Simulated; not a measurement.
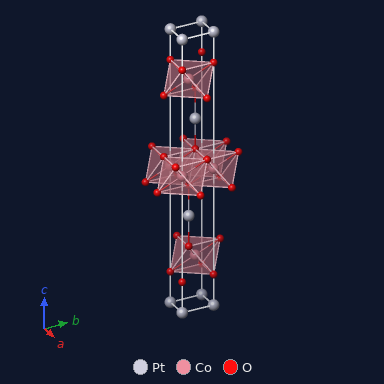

System: CoPtO₂, space group R-3m (No. 166). The picture shows the conventional cell.

Starting cell:
```yaml
crystal:
  lattice:
    - [1.41227, 0.81537, 5.93939]
    - [-1.41227, 0.81537, 5.93939]
    - [0.00000, -1.63075, 5.93939]
  atoms:
    - { symbol: Pt, position: [0.00000, 0.00000, 0.00000] }
    - { symbol: Co, position: [0.50000, 0.50000, 0.50000] }
    - { symbol: O, position: [0.11224, 0.11224, 0.11224] }
    - { symbol: O, position: [0.88776, 0.88776, 0.88776] }
```

Computed with an electronic-structure code: all-electron LAPW DFT, collinear spins; energies at scaled volumes of the given cell, shape and fractions fixed, counted from the fit's minimum, third-order Birch-Murnaghan fit. Level: LDA, collinear spin.

k mesh 11×11×11; occupations Fermi–Dirac; smearing width 0.05 eV; potentials all electron LAPW, scalar relativistic; program settings basis error eV/atom 0.002.

Describe the result: the energy and pressure against volume. The volume takes the values 9.64, 9.85, 10.05, 10.26, 10.46, 10.67, 10.87 Å³/atom.

A third-order Birch–Murnaghan fit gives V0 = 9.81 Å³/atom, B0 = 303 GPa and B′ = 4.9. The energy is 2.64 meV/atom at volume 9.64 Å³/atom and 89.69 meV/atom at 10.87 Å³/atom; the lowest computed point is at volume 9.85 Å³/atom (0.17 meV/atom), and no other minimum shows. The pressure falls from 5.28 GPa at volume 9.64 Å³/atom to −24.30 GPa at 10.87 Å³/atom, and changes sign near 9.81 Å³/atom.

```tsv
volume (Å³/atom)	energy (meV/atom)	pressure (GPa)
9.64	2.64	5.28
9.85	0.17	-1.28
10.05	5.62	-7.09
10.26	18.07	-12.23
10.46	36.71	-16.76
10.67	60.77	-20.77
10.87	89.69	-24.30
```

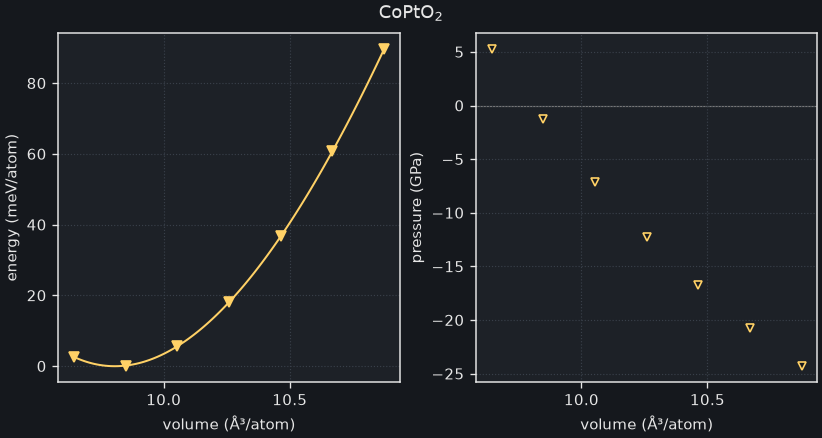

Caveats: spin-orbit coupling left out, heavy elements; the program warns: seeded moment not kept; the atomic fractions, and in a volume scan the shape, are frozen while scaling, which makes layered, chain and framework solids too stiff.

Time and hardware: a run of the LDA equation of state behind this (4 atoms in its input) needed 14 min on 4 threads of Intel Xeon Platinum 8375C (Ice Lake). The host was shared, and the program was a development build.
